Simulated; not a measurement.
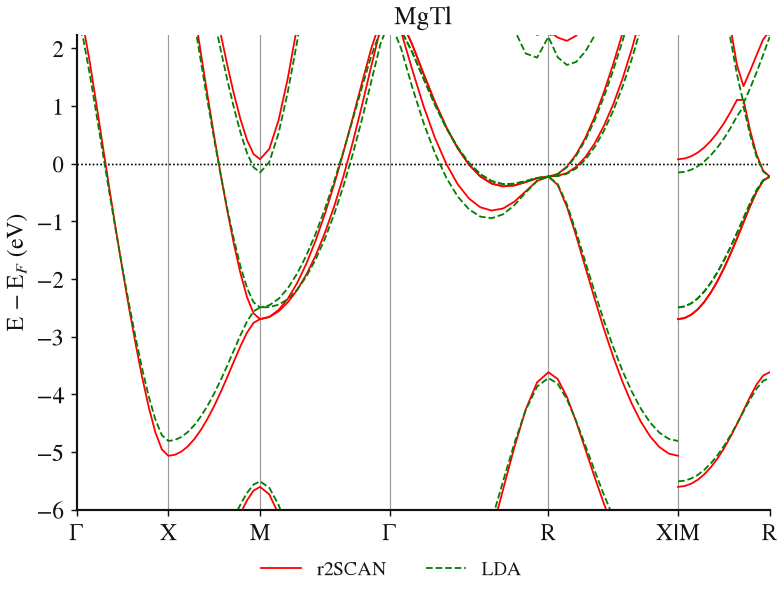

Band structures of CsCl-type MgTl, space group Pm-3m (No. 221), 2 atoms in the cell (cubic a = 3.628 Å), by two methods on the same cell. Each is counted from its own Fermi level.

### What changes from one method to the other?

Both give a metal. Levels within 1 eV of the Fermi level in either run differ by 0.09 eV on average and by 0.29 eV at most (between Γ and R). Filled levels 1 to 5 eV under it lie 0.13 eV deeper on average in r2SCAN than in LDA.

Settings. r2SCAN: built-in PAW, no spin polarisation, no spin-orbit coupling, 4×4×4 k mesh, 500 eV cutoff, Fermi-Dirac smearing of 0.05 eV. LDA: built-in PAW, no spin polarisation, no spin-orbit coupling, 4×4×4 k mesh, 420 eV cutoff, Fermi-Dirac smearing of 0.05 eV.

Bands are joined in order of energy. The k mesh is coarse, so the values aren't converged. Spin-orbit coupling is left out, which matters for Tl. The PAW data sets were made with another functional.

Wall-clock times with 2 atoms in the input: LDA band structure, 0.9 s; r2SCAN band structure, 1.4 s. They ran on 2 threads of Intel Xeon 6975P-C (Granite Rapids). The times give a sense of scale, and aren't a controlled comparison. The hosts were shared, and the program was a development build.
